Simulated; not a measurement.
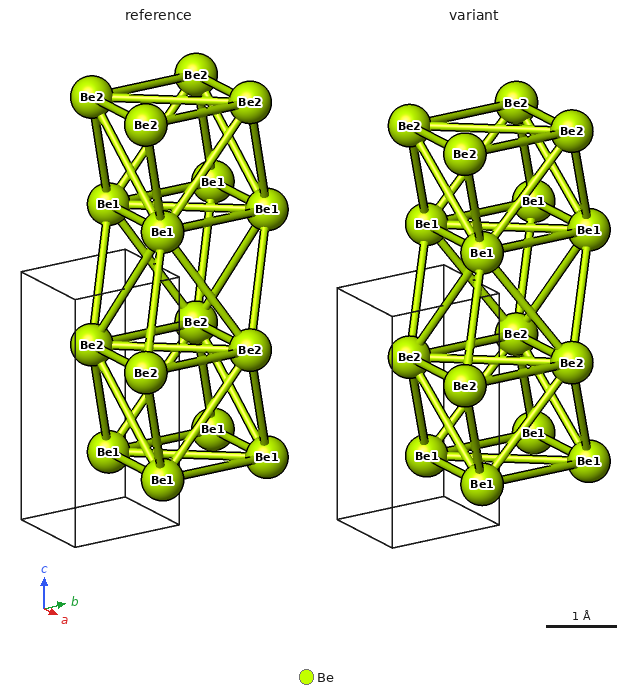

Left: a symmetric starting cell of Be. Right: the same structure after one change, at the same scale. A ball-and-stick model of the cell of the calculation, repeated 2 × 2 × 2 with one cell outlined, seen slightly off an axis.

Theory: DFT PBEsol, scalar-relativistic, plane waves, PAW. Set-up: plane-wave cutoff 420 eV; k-point mesh 21 × 21 × 12; occupations gaussian; smearing width 0.1 eV; no spin polarisation.

**What distinguishes the right structure from the left one?**

The cell is strained by −6.5 % along c and +2.5 % across it (volume −1.9 %), the atoms keeping their fractional coordinates. No relaxation follows. The starting cell wasn't computed here and needn't be at equilibrium, so the pressure needn't be due to the change alone.

**What does the change do?**

The pressure is −1.7 GPa (not all of it need come from the change, since the unchanged cell can be under pressure at this level too). The principal stresses (compression positive) are 17.1 GPa along c and −11.0 GPa across it. All forces vanish by symmetry. Near-neighbour distances before and after: Be–Be 2.237 → 2.164 Å, Be–Be 2.300 → 2.356 Å. The space group stays P6_3/mmc (No. 194).

Cost: the PBEsol single point behind this (2 atoms in its input) took 6.7 s (wall time) on one thread (processor not recorded). Launch command: `dft run input.yaml --threads 1 --pin off --max-ram 1331MiB --backend cpu --events-out ev --progress --plain --runs-dir out`. The program was a development build.
